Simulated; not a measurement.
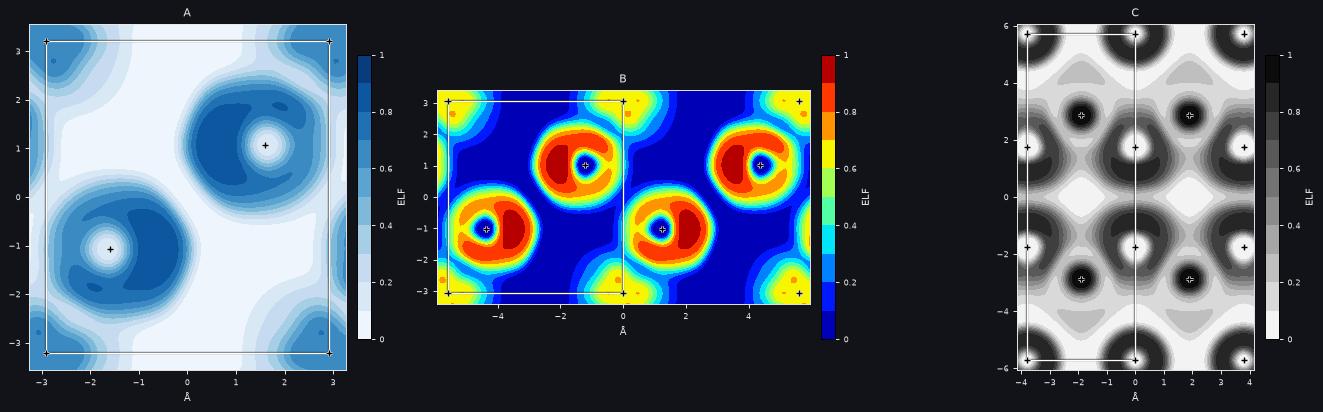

The ELF of 3 systems, each on a plane through atoms (crosses mark nuclei in the plane).

Method: DFT r2SCAN, scalar-relativistic, plane waves, PAW.

System 1: PtSe$_{2}$, the (110) plane of the conventional cell. Space group P-3m1.

```xyz
3
Lattice="3.7178 0.0000 0.0000 -1.8589 3.2197 0.0000 0.0000 0.0000 5.8156" Properties=species:S:1:pos:R:3 pbc="T T T"
Pt    0.0000    0.0000    0.0000
Se    0.0000    2.1465    1.3109
Se    1.8589    1.0732    4.5047
```

System 2: PtS$_{2}$, the (110) plane of the conventional cell. Space group P-3m1.

System 3: SrCo$_{2}$P$_{2}$, the (100) plane of the conventional cell. Space group I4/mmm; spin-polarised.

```cif
data_structure
_symmetry_space_group_name_H-M 'P 1'
_symmetry_Int_Tables_number 1
_cell_length_a 3.7930
_cell_length_b 3.7930
_cell_length_c 11.4504
_cell_angle_alpha 90.000
_cell_angle_beta 90.000
_cell_angle_gamma 90.000
_cell_volume 164.73
loop_
_atom_site_label
_atom_site_type_symbol
_atom_site_fract_x
_atom_site_fract_y
_atom_site_fract_z
_atom_site_occupancy
Sr1 Sr 0.00000 0.00000 0.00000 1
Sr2 Sr 0.50000 0.50000 0.50000 1
Co1 Co 0.00000 0.50000 0.25000 1
Co2 Co 0.50000 0.00000 0.75000 1
Co3 Co 0.50000 0.00000 0.25000 1
Co4 Co 0.00000 0.50000 0.75000 1
P1 P 0.00000 0.00000 0.34617 1
P2 P 0.50000 0.50000 0.84617 1
P3 P 0.00000 0.00000 0.65383 1
P4 P 0.50000 0.50000 0.15383 1
```

**Match each panel to its system.**

Panel A is system 1, PtSe$_{2}$: the plane holds Pt and Se. Pt–Se (2.52 Å): the ELF is about 0.50 at the midpoint. Panel B is system 2, PtS$_{2}$: the plane holds Pt and S. Pt–S (2.39 Å): the ELF peaks at about 0.90 in the valence shell of S, 0.8 Å from its nucleus, and is about 0.50 at the midpoint. Panel C is system 3, SrCo$_{2}$P$_{2}$: the plane holds Sr, Co and P. Co–P (2.19 Å): the ELF peaks at about 0.75 in the valence shell of P, 0.8 Å from its nucleus, and is about 0.50 at the midpoint.

Time and hardware: of two of the runs behind this (inputs of 3 to 5 atoms), the shorter needed 31 s of wall time and the longer 5.2 min, on 2 to 4 threads of Intel Xeon Platinum 8259CL (Skylake/Cascade Lake). Of these: r2SCAN cell relaxation, 31 s on 4 threads. Launch command of the longer: `dft run input.yaml --threads 2 --pin off --max-ram 5120MiB --backend cpu --events-out ev --progress --plain --runs-dir out`. The hosts were shared, so the times are rough. The program was a development build.
